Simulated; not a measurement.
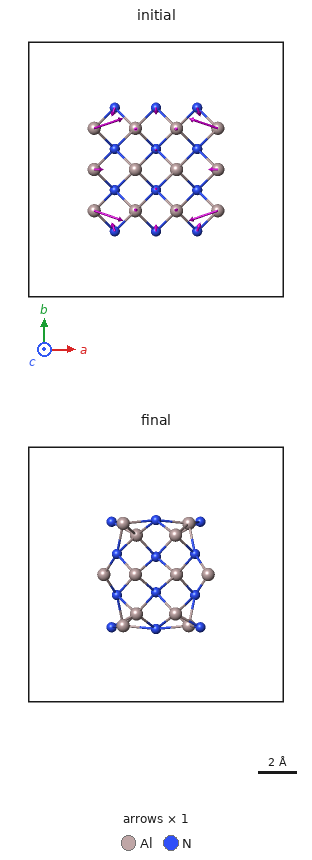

The structure of a wire of composition AlN before (top) and after (bottom) a relaxation, at one scale. The purple arrows give the displacements (the part carried along by the change of the cell is left out), at their true length.

The picture is a ball-and-stick view of the cell of the calculation, with the vacuum cut short (origin shifted), seen along the c axis.

Case: wire along [0 0 1], 24 atoms a period.

These are results of an electronic-structure code, DFT PBE, scalar-relativistic, plane waves, PAW, not measurements.

Input file:
```yaml
crystal:
  lattice:
    - [15.6, 0.0, 0.0]
    - [0.0, 15.9, 0.0]
    - [0.0, 0.0, 4.4031742052]
  atoms:
    - { symbol: Al, position: [0.2883089324, 0.5, 0.0], spin: 0.3 }
    - { symbol: Al, position: [0.5705636892, 0.5, 0.0], spin: 0.3 }
    - { symbol: "N", position: [0.3588726216, 0.2923031035, 0.25], spin: 0.3 }
    - { symbol: "N", position: [0.3588726216, 0.5692322988, 0.25], spin: 0.3 }
    - { symbol: "N", position: [0.6411273784, 0.2923031035, 0.25], spin: 0.3 }
    - { symbol: "N", position: [0.6411273784, 0.5692322988, 0.25], spin: 0.3 }
    - { symbol: Al, position: [0.2883089324, 0.3615354024, 0.5], spin: 0.3 }
    - { symbol: Al, position: [0.2883089324, 0.6384645976, 0.5], spin: 0.3 }
    - { symbol: Al, position: [0.5705636892, 0.3615354024, 0.5], spin: 0.3 }
    - { symbol: Al, position: [0.5705636892, 0.6384645976, 0.5], spin: 0.3 }
    - { symbol: "N", position: [0.3588726216, 0.4307677012, 0.75], spin: 0.3 }
    - { symbol: "N", position: [0.3588726216, 0.7076968965, 0.75], spin: 0.3 }
    - { symbol: "N", position: [0.6411273784, 0.4307677012, 0.75], spin: 0.3 }
    - { symbol: "N", position: [0.6411273784, 0.7076968965, 0.75], spin: 0.3 }
    - { symbol: Al, position: [0.4294363108, 0.5, 0.5], spin: 0.3 }
    - { symbol: Al, position: [0.7116910676, 0.5, 0.5], spin: 0.3 }
    - { symbol: "N", position: [0.5, 0.2923031035, 0.75], spin: 0.3 }
    - { symbol: "N", position: [0.5, 0.5692322988, 0.75], spin: 0.3 }
    - { symbol: Al, position: [0.4294363108, 0.3615354024, 0.0], spin: 0.3 }
    - { symbol: Al, position: [0.4294363108, 0.6384645976, 0.0], spin: 0.3 }
    - { symbol: Al, position: [0.7116910676, 0.3615354024, 0.0], spin: 0.3 }
    - { symbol: Al, position: [0.7116910676, 0.6384645976, 0.0], spin: 0.3 }
    - { symbol: "N", position: [0.5, 0.4307677012, 0.25], spin: 0.3 }
    - { symbol: "N", position: [0.5, 0.7076968965, 0.25], spin: 0.3 }
basis:
  ecutwfc: 420
kpoints:
  mp_grid: { grid: [1, 1, 8] }
hamiltonian:
  xc: pbe
scf:
  occupations: { method: gaussian, width: 0.05 }
  lower_state_search: "off"
output:
  forces: true
  stress: true
  eigenvalues: true
  populations: true
  write_density: true
  write_potential: true
  elf: true
  volumetric_format: npy
magnetization:
  spin_polarized: true
relax:
  adjacent_minimum: "off"
  f_tol: 0.02
  max_steps: 45
  cell: { fix: [a, b, alpha, beta, gamma], stress_tol: 0.03 }
```

Command:
```bash
dft run input.yaml --threads 4 --pin off --max-ram 11264MiB --backend cpu --events-out ev --progress --plain --runs-dir out
```

> Summarise the run.

After 20 accepted moves (23 points after the start) the energy has fallen by 10.509 eV per cell of the calculation. The largest force component goes from 2.4 to 0.0033 eV/Å. The line search rejected the trial step at point 16 of the run, counted from 0. The SCF was repeated twice at an unchanged geometry on a basis and grid sized afresh for the cell, which shifted the energy by 0.224 eV per cell of the calculation at most. The largest moves relative to the centre of the atoms, 1.67 Å, are those of Al7, Al8, Al21 and Al22. Largest moves by element: Al 1.67 Å, N 0.52 Å. Along the periodic axis the drawn cell goes c 4.403 → 4.942 Å (+12.2 %). Some distances before and after: Al22–N24 3.651 → 1.994 Å, Al10–Al22 3.114 → 2.523 Å, Al8–N12 1.907 → 1.757 Å, Al10–N14 1.907 → 1.785 Å. New bonds form, among them: Al22–N24 (3.65 → 1.99 Å), Al7–N17 (3.65 → 1.99 Å), Al8–N24 (3.65 → 1.99 Å), N17–Al21 (3.65 → 1.99 Å). Bond angles that change, for instance: Al1–N4–Al8 109.5° → 158.0°, Al8–N4–Al20 109.5° → 79.9°, N4–Al1–N11 109.5° → 134.1°. The program noted that the starting moments weren't kept. The run may lie on a higher electronic state than the lowest, so the end point isn't shown to be the ground-state structure.

Time and hardware: the PBE cell relaxation behind this (24 atoms in its input) took 30 min on 4 threads of AMD EPYC 7R43 (Zen 3), with a peak memory of 2.9 GiB. The host was shared, so the time is rough. The program was a development build.
